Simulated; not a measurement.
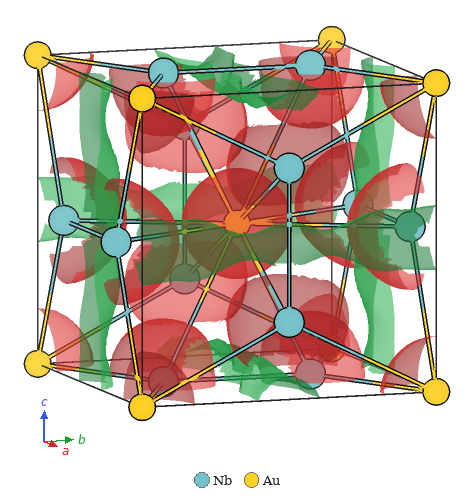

The picture shows: Nb₃Au. Density of the crystal less the sum of free-atom densities: green surfaces at +0.06 and red ones at −0.06 e/Å³, in the conventional cell seen slightly off an axis (the regions close to the nuclei are left out). Cores are masked to 1.0 Å (Nb) and 0.9 Å (Au).

Space group Pm-3n; the calculation finds a residual pressure of about 2 GPa at this fixed cell.

Theory: DFT PBE, scalar-relativistic, plane waves, PAW.

In a PAW calculation such maps are meaningful between the atoms, not at the nuclei.

```
CELL_PARAMETERS angstrom
5.21500 0.00000 0.00000
0.00000 5.21500 0.00000
0.00000 0.00000 5.21500
ATOMIC_POSITIONS crystal
Nb 0.25000 0.00000 0.50000
Nb 0.50000 0.75000 0.00000
Nb 0.75000 0.00000 0.50000
Nb 0.50000 0.25000 0.00000
Nb 0.00000 0.50000 0.75000
Nb 0.00000 0.50000 0.25000
Au 0.00000 0.00000 0.00000
Au 0.50000 0.50000 0.50000
```

Read the map: where is density gained and where lost?

Answer. Nb–Nb (2.61 Å): Δρ is +0.11 e/Å³ at the midpoint, where it peaks: a build-up of bond charge.
- Au–Nb (2.92 Å): Δρ is +0.04 e/Å³ at the midpoint.
- Over the whole cell, outside the masked cores, the largest gain, 0.11 e/Å³, lies 1.3 Å from a niobium nucleus, and the largest loss lies at the edge of the masked core of Nb.
- The rearranged charge, half the integral of |Δρ|, is about 0.43 e an atom.
- Bader charges: Nb +0.54 and Au −1.62 e. Among metals such charges hang on how the charge between the atoms is shared out.

Metal or insulator at this level?

Answer. It is metallic at this level of theory.

Time and hardware: the run behind this (8 atoms in its input) took 19 s on 2 threads of Intel Xeon 6975P-C (Granite Rapids), with a peak memory of 0.64 GiB. Command: `dft run input.yaml --threads 2 --pin off --max-ram 5120MiB --backend cpu --events-out ev --progress --plain --runs-dir out`. The host was shared with other jobs. The program was a development build.
